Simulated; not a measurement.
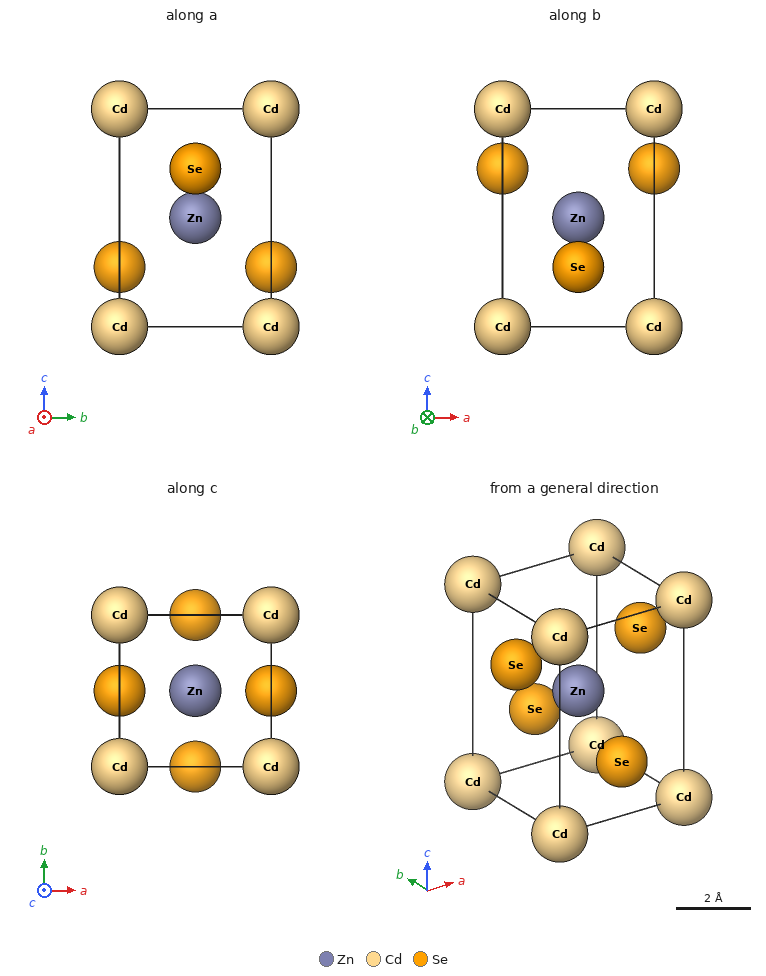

This spheres-only model is shown along the a axis, along the b axis, along the c axis and from a general direction. Atoms at the boundary of the conventional unit cell (the box) are drawn once for each face, edge or corner they touch.

The box has a = 4.15 Å, b = 4.15 Å, c = 5.96 Å, α = 90.00°, β = 90.00°, γ = 90.00°.

Question: What ratio of elements does the structure have?

Answer: ZnCdSe$_{2}$. The cell holds 1 Zn, 1 Cd, 2 Se, counting shared atoms by their share.

Question: Identify the space group.

Answer: P-4m2 (No. 115), with Zn on 1c, Cd on 1a and Se on 2g.

It goes back to a structure listed in the Materials Project. Earlier steps of the study may have refined or changed the cell and positions. It went into a calculation with the program.

A run of the PBE single point behind this (4 atoms in its input) needed 2 s on 4 threads of Intel Xeon Platinum 8488C (Sapphire Rapids). The host was shared with other jobs. The program was a development build.
